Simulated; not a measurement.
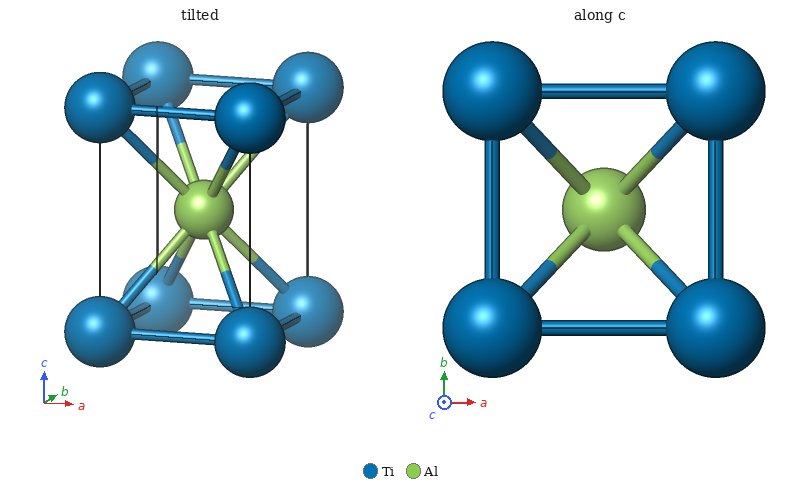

This ball-and-stick model is shown slightly off an axis and along the c axis. The conventional unit cell is drawn as a box.

TiAl, space group Pmmm (No. 47), a = 2.84 Å, b = 3.01 Å, c = 4.06 Å, α = 90.00°, β = 90.00°, γ = 90.00°.

All computed values are from the program, DFT PBE, scalar-relativistic, plane waves, PAW. Settings: plane-wave cutoff 420 eV, a 16×16×12 k-point grid, Gaussian smearing of 0.15 eV, no spin polarisation.

What is the electronic character?

Answer. No gap: in this calculation bands cross the Fermi level.

State the hydrostatic pressure.

Answer. The computed pressure is -6.3 GPa (stretched: it would shrink). The stress isn't hydrostatic: its largest component is 10.1 GPa in size.

The structure was taken from a structure as deposited in the Crystallography Open Database. The cell was then strained or its atoms displaced on purpose. It was run through an electronic-structure code as a DFT input.

At this level of theory the run's own cell isn't at rest (stretched, at -6 GPa), so its distances can differ from those at equilibrium, the more so the softer the solid.

The PBE single point behind this (2 atoms in its input) needed 15 s of wall time on one thread of Arm Neoverse V1, with a peak memory of 0.47 GiB. Launch command: `dft run input.yaml --threads 1 --pin off --max-ram 2560MiB --backend cpu --events-out ev --progress --plain --runs-dir out`. The host was shared with other jobs. The program was a development build.
